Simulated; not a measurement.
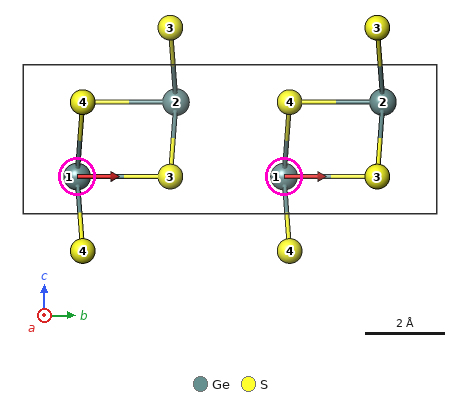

A scan of solid GeS (Cmcm): Ge1 (one in each cell of 4 atoms) is moved towards the nearest copy of atom 3 (S) at 2.378 Å, all else fixed. The picture shows the reference cell. The red arrows give the direction of positive displacement. The ringed atoms are those of the scanned coordinate. A ball-and-stick model of the conventional cell (2 times the calculation's cell), seen along the a axis. Lengths and directions refer to the drawn axes.

These are results of DFT PBEsol, scalar-relativistic, plane waves, PAW, not measurements. (plane-wave cutoff 420 eV; k-point mesh 10 × 10 × 10; occupations gaussian; smearing width 0.03 eV; no spin polarisation). Energies (free energies at the smearing named) are counted from the relaxed crystal.

Input file:
```yaml
crystal:
  lattice:
    - [1.9058970355, -5.2756173115, 0.0]
    - [1.9058970355, 5.2756173115, 0.0]
    - [0.0, 0.0, 3.7954983456]
  atoms:
    - { symbol: Ge, position: [0.8694386639, 0.1305613361, 0.25] }
    - { symbol: Ge, position: [0.1305613361, 0.8694386639, 0.75] }
    - { symbol: S, position: [0.6440812972, 0.3559187028, 0.25] }
    - { symbol: S, position: [0.3559187028, 0.6440812972, 0.75] }
basis:
  ecutwfc: 420
kpoints:
  mp_grid: { grid: [10, 10, 10] }
hamiltonian:
  xc: pbesol
scf:
  occupations: { method: gaussian, width: 0.03 }
output:
  forces: true
  stress: true
  eigenvalues: true
  write_density: true
  write_potential: true
  elf: true
  volumetric_format: npy
```

Launched with:
```bash
dft run input.yaml --threads 1 --pin off --max-ram 2560MiB --backend cpu --events-out ev --progress --plain --runs-dir out
```

> Predict the energy profile (the displacement: −0.10, −0.08, −0.06, −0.02, 0.00, 0.04, 0.06, 0.08, 0.10 Å).

| displacement (Å) | E − E(ref) (meV/cell) |
| --- | --- |
| −0.10 | 26.3 |
| −0.08 | 17.4 |
| −0.06 | 10.1 |
| −0.02 | 1.2 |
| 0.00 | 0.0 |
| 0.04 | 5.3 |
| 0.06 | 12.5 |
| 0.08 | 22.9 |
| 0.10 | 37.0 |

Of the computed points the lowest is at the displacement 0.00 Å, 0.0 meV/cell. At the ends of the scan the energy is 26.3 meV/cell (−0.10 Å) and 37.0 meV/cell (0.10 Å). A fit over the points gives a curvature at zero of about 6.3 eV/Å². The well is lopsided: at ±0.10 Å the energy is 1.4 times higher on the positive side. At the highest point the shortest interatomic distance is 2.28 Å, against 2.38 Å in the reference. The distortion takes the space group from Cmcm to Amm2.

Cost: 8 of the runs behind this (PBEsol single point; inputs of 4 atoms) needed 26 to 36 s of wall time each (median 28 s), on one thread of Arm Neoverse V2. The hosts were shared, so the times are rough. The program was a development build.
